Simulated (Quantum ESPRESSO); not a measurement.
# MoS$_{2}$: single-point calculation (part 3 of 3)

Continued. System: MoS$_{2}$ (3 atoms in the cell). Method: Kohn-Sham DFT of a periodic cell, r2SCAN, SG15 PBE 1.2, no spin polarisation (Quantum ESPRESSO 7.5); cutoff 952.4 eV, 8×8×3 k-mesh, fermi-dirac of 0.05 eV. The structure derives from a Materials Project entry. The volume is scaled by 1.02.

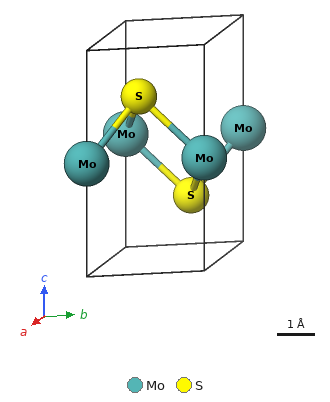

Figure 1. The structure as given in the input (ball-and-stick view of the cell of the calculation, seen slightly off an axis).

Output, continued
```
   -54.4944 -27.7944 -27.5892 -27.4756  -4.2773  -3.8931   3.4829   4.2887
     5.2902   5.6193   6.4863   7.7967   8.2075  10.6904  11.0050  13.2424
    14.0827  15.9660  16.9657  17.7808

          k = 0.3750 0.3608 0.0000 (  3880 PWs)   bands (ev):

   -54.4900 -27.8145 -27.6254 -27.4662  -4.0970  -3.6451   3.1737   4.3872
     5.1640   5.5181   6.4709   6.5839   9.0996  10.6496  11.3796  12.7770
    13.8527  16.9351  16.9820  18.5594

          k = 0.3750 0.3608 0.1704 (  3876 PWs)   bands (ev):

   -54.4900 -27.8145 -27.6254 -27.4662  -4.1534  -3.5729   3.1651   4.1393
     5.1794   5.5478   6.5697   6.9721   8.8189  10.6940  11.4141  12.6869
    13.9065  16.0721  17.0263  18.6424

          k = 0.3750 0.3608-0.1704 (  3876 PWs)   bands (ev):

   -54.4900 -27.8145 -27.6254 -27.4662  -4.1153  -3.6229   3.1909   4.3309
     5.1224   5.4711   6.5782   6.7173   8.9970  10.5415  11.3600  12.7641
    14.4628  15.8038  17.0846  18.3877

          k = 0.3750 0.5052 0.0000 (  3876 PWs)   bands (ev):

   -54.4870 -27.7823 -27.6981 -27.4596  -3.8262  -3.6179   3.5953   4.1319
     4.8771   5.5596   5.7045   6.3537   9.9975  10.7672  10.9294  12.4754
    13.3099  16.1987  18.4267  19.7742

          k = 0.3750 0.5052 0.1704 (  3871 PWs)   bands (ev):

   -54.4870 -27.7823 -27.6981 -27.4596  -3.8509  -3.5944   3.6374   4.1325
     4.9293   5.5939   5.6166   6.3554   9.7276  10.5569  10.8560  12.8216
    13.8752  16.8081  17.8919  18.3297

          k = 0.3750 0.5052-0.1704 (  3871 PWs)   bands (ev):

   -54.4870 -27.7823 -27.6981 -27.4596  -3.8509  -3.5944   3.6374   4.1325
     4.9293   5.5939   5.6166   6.3554   9.7276  10.5569  10.8560  12.8216
    13.8752  16.8081  17.8919  18.3297

          k = 0.3750 0.6495 0.0000 (  3876 PWs)   bands (ev):

   -54.4870 -27.7823 -27.6981 -27.4596  -3.8262  -3.6179   3.5953   4.1319
     4.8771   5.5596   5.7045   6.3537   9.9975  10.7672  10.9294  12.4754
    13.3099  16.1987  18.4267  19.7742

          k = 0.3750 0.6495 0.1704 (  3871 PWs)   bands (ev):

   -54.4870 -27.7823 -27.6981 -27.4596  -3.8509  -3.5944   3.6374   4.1325
     4.9293   5.5939   5.6166   6.3554   9.7276  10.5569  10.8560  12.8216
    13.8752  16.8081  17.8919  18.3297

          k = 0.3750 0.6495-0.1704 (  3871 PWs)   bands (ev):

   -54.4870 -27.7823 -27.6981 -27.4596  -3.8509  -3.5944   3.6374   4.1325
     4.9293   5.5939   5.6166   6.3554   9.7276  10.5569  10.8560  12.8216
    13.8752  16.8081  17.8919  18.3297

          k = 0.3750-0.3608 0.0000 (  3880 PWs)   bands (ev):

   -54.4900 -27.8145 -27.6254 -27.4662  -4.0970  -3.6451   3.1737   4.3872
     5.1640   5.5181   6.4709   6.5839   9.0996  10.6496  11.3796  12.7770
    13.8527  16.9351  16.9820  18.5594

          k = 0.3750-0.3608 0.1704 (  3876 PWs)   bands (ev):

   -54.4900 -27.8145 -27.6254 -27.4662  -4.1153  -3.6229   3.1909   4.3309
     5.1224   5.4711   6.5782   6.7173   8.9970  10.5415  11.3600  12.7641
    14.4628  15.8038  17.0846  18.3877

          k = 0.3750-0.3608-0.1704 (  3876 PWs)   bands (ev):

   -54.4900 -27.8145 -27.6254 -27.4662  -4.1534  -3.5729   3.1651   4.1393
     5.1794   5.5478   6.5697   6.9721   8.8189  10.6940  11.4141  12.6869
    13.9065  16.0721  17.0263  18.6424

          k = 0.3750-0.2165 0.0000 (  3882 PWs)   bands (ev):

   -54.4944 -27.7944 -27.5892 -27.4756  -4.3165  -3.8484   3.4923   4.3055
     5.1523   5.6461   6.6070   7.7386   8.1708  10.6612  11.1067  13.3934
    13.7484  16.5332  17.0350  18.1460

          k = 0.3750-0.2165 0.1704 (  3884 PWs)   bands (ev):

   -54.4944 -27.7944 -27.5892 -27.4756  -4.2773  -3.8931   3.4829   4.2887
     5.2902   5.6193   6.4863   7.7967   8.2075  10.6904  11.0050  13.2424
    14.0827  15.9660  16.9657  17.7808

          k = 0.3750-0.2165-0.1704 (  3884 PWs)   bands (ev):

   -54.4944 -27.7944 -27.5892 -27.4756  -4.3656  -3.7808   3.4054   4.0005
     5.3979   5.6042   7.1359   7.8391   7.9008  10.6932  11.3704  13.1514
    13.1965  15.7671  16.5483  18.7727

          k = 0.3750-0.0722 0.0000 (  3883 PWs)   bands (ev):

   -54.4975 -27.7461 -27.5986 -27.4823  -4.4321  -4.0208   4.1861   4.3829
     4.8424   5.6891   6.5678   7.2942   8.9893  10.2693  11.0619  12.4342
    13.9186  17.6239  17.9559  18.4625

          k = 0.3750-0.0722 0.1704 (  3880 PWs)   bands (ev):

   -54.4975 -27.7461 -27.5986 -27.4824  -4.3139  -4.1500   4.0042   4.4524
     5.1217   5.6903   6.5858   7.0831   9.1905   9.9907  11.1767  12.5274
    13.6068  17.3443  18.0322  18.7692

          k = 0.3750-0.0722-0.1704 (  3880 PWs)   bands (ev):

   -54.4975 -27.7461 -27.5986 -27.4824  -4.4047  -4.0468   3.8782   4.3320
     5.2750   5.6675   6.6150   7.3736   8.8973  10.2776  11.3038  12.2896
    13.3230  16.9288  17.9425  19.2465

          k = 0.3750 0.0722 0.0000 (  3883 PWs)   bands (ev):

   -54.4975 -27.7461 -27.5986 -27.4823  -4.4321  -4.0208   4.1861   4.3829
     4.8424   5.6891   6.5678   7.2942   8.9893  10.2693  11.0619  12.4342
    13.9186  17.6239  17.9559  18.4625

          k = 0.3750 0.0722 0.1704 (  3880 PWs)   bands (ev):

   -54.4975 -27.7461 -27.5986 -27.4824  -4.4047  -4.0468   3.8782   4.3320
     5.2750   5.6675   6.6150   7.3736   8.8973  10.2776  11.3038  12.2896
    13.3230  16.9288  17.9425  19.2464

          k = 0.3750 0.0722-0.1704 (  3880 PWs)   bands (ev):

   -54.4975 -27.7461 -27.5986 -27.4824  -4.3139  -4.1500   4.0042   4.4524
     5.1217   5.6903   6.5858   7.0831   9.1905   9.9907  11.1767  12.5274
    13.6068  17.3443  18.0322  18.7692

          k =-0.5000-0.2887 0.0000 (  3870 PWs)   bands (ev):

   -54.4900 -27.8392 -27.5998 -27.4661  -4.1817  -3.5376   2.7875   4.7092
     4.9056   5.5241   6.4118   7.8544   8.0643  10.7637  11.5707  13.5084
    13.7849  15.8885  16.9652  18.6576

          k =-0.5000-0.2887 0.1704 (  3896 PWs)   bands (ev):

   -54.4900 -27.8392 -27.5998 -27.4661  -4.2262  -3.4760   2.7914   4.4095
     4.9273   5.4846   6.9349   7.8662   7.9658  10.7633  11.5818  13.2725
    14.2705  15.1878  16.2874  17.4157

          k =-0.5000-0.1443 0.0000 (  3880 PWs)   bands (ev):

   -54.4900 -27.8145 -27.6254 -27.4662  -4.0970  -3.6451   3.1737   4.3872
     5.1640   5.5181   6.4709   6.5839   9.0996  10.6496  11.3796  12.7770
    13.8527  16.9351  16.9820  18.5593

          k =-0.5000-0.1443 0.1704 (  3876 PWs)   bands (ev):

   -54.4900 -27.8145 -27.6254 -27.4662  -4.1153  -3.6229   3.1909   4.3309
     5.1224   5.4711   6.5782   6.7173   8.9970  10.5415  11.3600  12.7641
    14.4628  15.8038  17.0846  18.3877

          k =-0.5000-0.1443-0.1704 (  3876 PWs)   bands (ev):

   -54.4900 -27.8145 -27.6254 -27.4662  -4.1534  -3.5729   3.1651   4.1393
     5.1794   5.5478   6.5697   6.9721   8.8189  10.6940  11.4141  12.6869
    13.9065  16.0721  17.0263  18.6425

          k =-0.5000 0.0000 0.0000 (  3880 PWs)   bands (ev):

   -54.4900 -27.7801 -27.6606 -27.4662  -3.8891  -3.8748   3.7409   4.2808
     5.2801   5.4264   5.5250   6.7262   9.7627  10.3408  11.2970  12.1172
    13.9627  16.6419  18.2774  19.1856

          k =-0.5000 0.0000 0.1704 (  3875 PWs)   bands (ev):

   -54.4900 -27.7801 -27.6606 -27.4663  -3.9606  -3.8005   3.7534   4.1132
     5.3433   5.4531   5.7586   6.6550   9.7064  10.0264  11.3130  12.3561
    14.0028  17.2958  17.4608  18.8688

          k =-0.5000 0.0000-0.1704 (  3875 PWs)   bands (ev):

   -54.4900 -27.7801 -27.6606 -27.4663  -3.9606  -3.8005   3.7534   4.1132
     5.3433   5.4531   5.7586   6.6550   9.7064  10.0264  11.3130  12.3561
    14.0028  17.2958  17.4608  18.8687

          k =-0.5000 0.1443 0.0000 (  3880 PWs)   bands (ev):

   -54.4900 -27.8145 -27.6254 -27.4662  -4.0970  -3.6451   3.1737   4.3872
     5.1640   5.5181   6.4709   6.5839   9.0996  10.6496  11.3796  12.7770
    13.8527  16.9351  16.9820  18.5593

          k =-0.5000 0.1443 0.1704 (  3876 PWs)   bands (ev):

   -54.4900 -27.8145 -27.6254 -27.4662  -4.1534  -3.5729   3.1651   4.1393
     5.1794   5.5478   6.5697   6.9721   8.8189  10.6940  11.4141  12.6869
    13.9065  16.0721  17.0263  18.6424

          k =-0.5000 0.1443-0.1704 (  3876 PWs)   bands (ev):

   -54.4900 -27.8145 -27.6254 -27.4662  -4.1153  -3.6229   3.1909   4.3309
     5.1224   5.4711   6.5782   6.7173   8.9970  10.5415  11.3600  12.7641
    14.4628  15.8038  17.0846  18.3877

          k =-0.5000-0.8660 0.0000 (  3870 PWs)   bands (ev):

   -54.4900 -27.8392 -27.5998 -27.4661  -4.1817  -3.5376   2.7875   4.7092
     4.9056   5.5241   6.4118   7.8544   8.0643  10.7637  11.5707  13.5084
    13.7849  15.8885  16.9652  18.6582

          k =-0.5000-0.8660 0.1704 (  3896 PWs)   bands (ev):

   -54.4900 -27.8392 -27.5998 -27.4661  -4.2262  -3.4760   2.7914   4.4095
     4.9273   5.4846   6.9349   7.8662   7.9658  10.7633  11.5818  13.2725
    14.2705  15.1878  16.2874  17.4157

     the Fermi energy is     9.8214 ev

!    total energy              =    -178.22525622 Ry
     estimated scf accuracy    <          4.3E-09 Ry
     smearing contrib. (-TS)   =      -0.00082466 Ry
     internal energy E=F+TS    =    -178.22443156 Ry

     The total energy is F=E-TS. E is the sum of the following terms:
     one-electron contribution =     -98.60205217 Ry
     hartree contribution      =      58.45418377 Ry
     xc contribution           =     -24.66358703 Ry
     ewald contribution        =    -113.41297613 Ry

     convergence has been achieved in  11 iterations

     Forces acting on atoms (cartesian axes, Ry/au):

     atom    1 type  1   force =    -0.00000014   -0.00000026    0.00000227
     atom    2 type  2   force =    -0.00000001    0.00000001   -0.00921971
     atom    3 type  2   force =     0.00000015    0.00000025    0.00921745

     Total force =     0.013037     Total SCF correction =     0.000057

     Computing stress (Cartesian axis) and pressure

          total   stress  (Ry/bohr**3)                   (kbar)     P=      -26.80
  -0.00018290  -0.00000000  -0.00000000          -26.91       -0.00       -0.00
  -0.00000000  -0.00018290  -0.00000000           -0.00      -26.91       -0.00
  -0.00000000  -0.00000000  -0.00018085           -0.00       -0.00      -26.60

=------------------------------------------------------------------------------=
   JOB DONE.
=------------------------------------------------------------------------------=
```

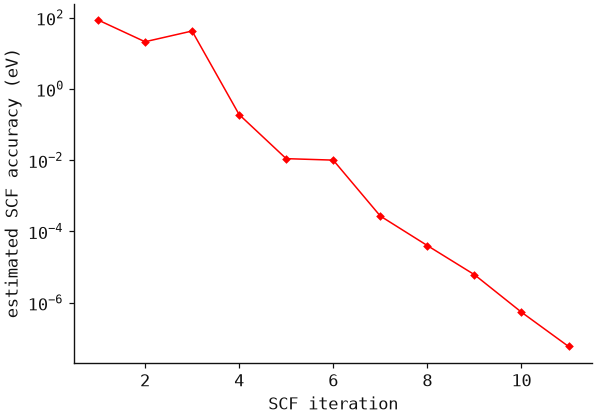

Figure 2. Convergence of the self-consistent field: estimated SCF accuracy against the iteration. The field takes 11 iterations in all.

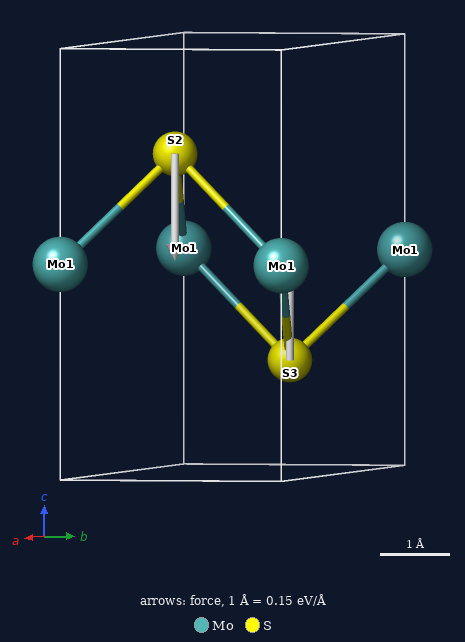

Figure 3. Forces on the atoms as white arrows (ball-and-stick view of the cell of the calculation, seen at an oblique angle; atoms are numbered from 1 in the order of the input). The largest act on S2, S3 (0.24 eV/Å). The geometry is not a stationary point of this energy.

The run was set up as follows.

The input
```
&CONTROL
  calculation = 'scf'
  prefix = 'pwscf'
  outdir = './tmp'
  pseudo_dir = './pseudo'
  tprnfor = .true.
  tstress = .true.
  disk_io = 'nowf'
/
&SYSTEM
  ibrav = 0
  nat = 3
  ntyp = 2
  ecutwfc = 70
  nbnd = 20
  input_dft = 'r2scan'
  occupations = 'smearing'
  smearing = 'fd'
  degauss = 0.00367493
  nosym = .true.
  nr1 = 36
  nr2 = 36
  nr3 = 72
/
&ELECTRONS
  conv_thr = 1d-08
  electron_maxstep = 120
  mixing_beta = 0.5
/
ATOMIC_SPECIES
Mo    95.9500 Mo_ONCV_PBE-1.2.upf
S     32.0600 S_ONCV_PBE-1.2.upf
CELL_PARAMETERS angstrom
   3.2488391220    0.0000000000    0.0000000000
  -1.6244195610    2.8135772124    0.0000000000
   0.0000000000    0.0000000000    6.3542790981
ATOMIC_POSITIONS crystal
Mo     0.0000000000    0.0000000000    0.5000000000
S      0.6666666667    0.3333333333    0.7446806800
S      0.3333333333    0.6666666667    0.2553193200
K_POINTS automatic
8 8 3 0 0 0
```

Command:
```bash
OMP_NUM_THREADS=1 mpirun -n 2 pw.x -nk 2 -in pw.in > pw.out
```

Results in brief

```json
{"quantity": "outcome", "value": "converged"}
{"quantity": "space group (tolerance 0.01 Å)", "value": "P-3m1 (164)"}
{"quantity": "electrons treated", "value": "26"}
{"quantity": "free energy", "value": "−2424.8781 eV"}
{"quantity": "Fermi energy", "value": "9.821 eV"}
{"quantity": "gap on the k-point mesh", "value": "none (metallic)"}
{"quantity": "pressure", "value": "−2.68 GPa"}
{"quantity": "largest force (length of the vector)", "value": "0.237 eV/Å"}
{"quantity": "hardware", "value": "2 threads of Intel Xeon (Sapphire Rapids), 64 GiB of memory available, shared host"}
{"quantity": "wall time", "value": "2.9 min (CPU time 5.9 min)"}
{"quantity": "peak memory", "value": "0.3 GiB"}
```

Notes

Further notes kept with the run: potentials made for another functional. Points of doubt noted for this run: coarse mesh; potentials made for another functional.
